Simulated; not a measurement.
# GeSe: what the fields show

```xyz
8
Lattice="5.6169 0.0000 0.0000 0.0000 5.6169 0.0000 0.0000 0.0000 5.6169" Properties=species:S:1:pos:R:3 pbc="T T T"
Se    2.8085    0.0000    0.0000
Se    0.0000    2.8085    0.0000
Se    0.0000    0.0000    2.8085
Se    2.8085    2.8085    2.8085
Ge    0.0000    0.0000    0.0000
Ge    2.8085    2.8085    0.0000
Ge    2.8085    0.0000    2.8085
Ge    0.0000    2.8085    2.8085
```

Space group Fm-3m; a structure from a database of computed crystals, not necessarily the ambient phase.

Computed with an electronic-structure code, Kohn-Sham DFT of a periodic cell, HSE06, spin-orbit coupling, built-in PAW.

In a PAW calculation such maps are meaningful between the atoms, not at the nuclei.

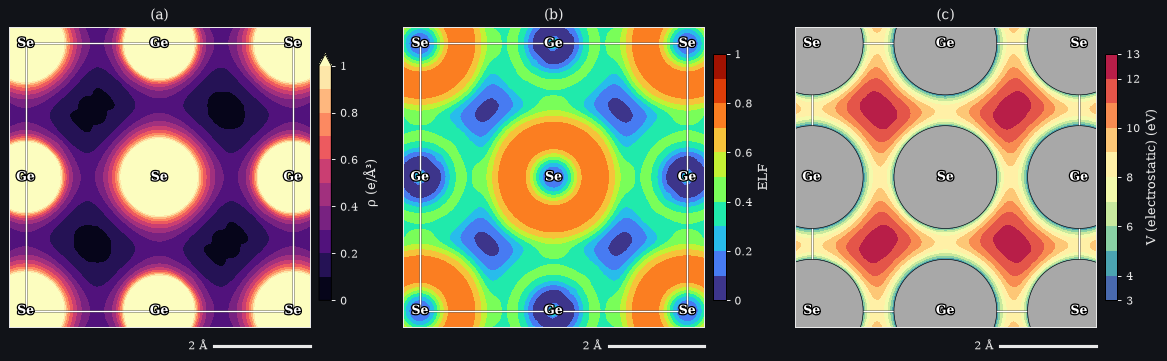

Figure 1. (a) valence charge density (pseudo); (b) ELF; (c) electrostatic potential energy of an electron on the (010) plane of the conventional cell. Grey discs cover the atomic cores in the potential map.

**Describe what can be read from this map.**

Atoms in the plane: Se and Ge. Ge–Se (2.81 Å): ρ is about 0.28 e/Å³ halfway; the ELF is about 0.50 at the midpoint and 0.40 at its lowest between the atoms. Between the atoms the lowest density in this plane is 0.05 e/Å³. Outside the cores the potential energy rises away from the atoms and is highest about 2.0 Å from the nearest atoms; its zero is arbitrary.

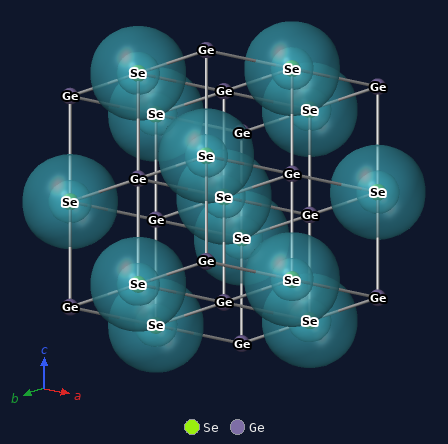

Figure 2. Isosurface of the electron localisation function at 0.65 (cyan), seen at an oblique angle. Only the valence region is drawn (cores and ρ < 0.01 e/Å³ removed). Sticks mark near contacts.

**What do the ELF domains correspond to?**

The surface consists of four regions wrapped around Se (the valence shell of each), counted in one cell of 8 atoms. Any copies at cell faces, edges or corners count once.

The HSE06 single point with spin-orbit coupling behind this (2 atoms in its input) took 48 s on one NVIDIA H100 GPU, with 2 threads of AMD EPYC 7R13 (Zen 3). The host was shared, and the program was a development build.
